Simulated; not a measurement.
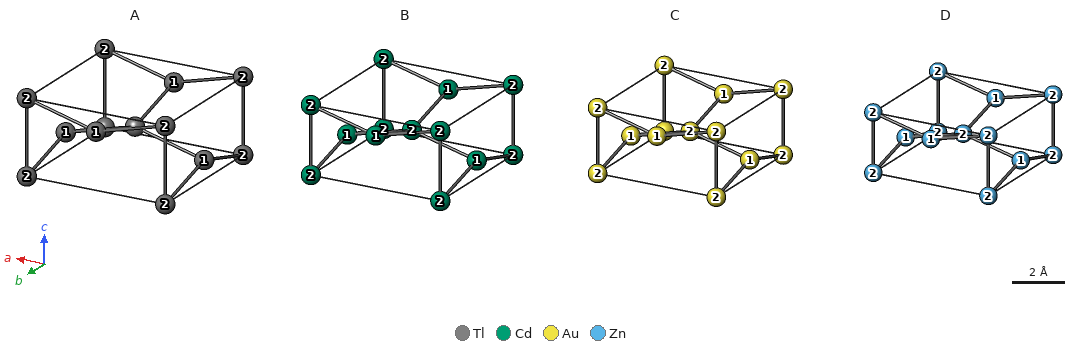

One structure type (space group I4_1/amd for the parent) with different elements on its sites, each relaxed in cell and atoms to zero pressure (within 0.1 GPa). A ball-and-stick model of the conventional cell (2 times the calculation's cell), seen from a free direction. Lengths and directions refer to the drawn axes.

All numbers below come from DFT PBEsol, scalar-relativistic, plane waves, PAW. Set-up: plane-wave cutoff 420 eV; occupations gaussian; smearing width 0.1 eV; no spin polarisation. The k-mesh is chosen for each cell (14×14×14, 16×16×16, 18×18×18).

Give the formulas, and rank the crystals by volume per atom, smallest first.

Answer. D = Zn (16.1 Å³), C = Au (18.6 Å³), B = Cd (23.6 Å³), A = Tl (30.1 Å³).

Which have a band gap?

Answer. Tl: metallic; Cd: metallic; Au: metallic; Zn: metallic.

Run times: 4 of the runs behind this (PBEsol cell relaxation; inputs of 2 atoms) needed 48 s to 2.3 min of wall time each, on one thread (processor not recorded). The program was a development build.
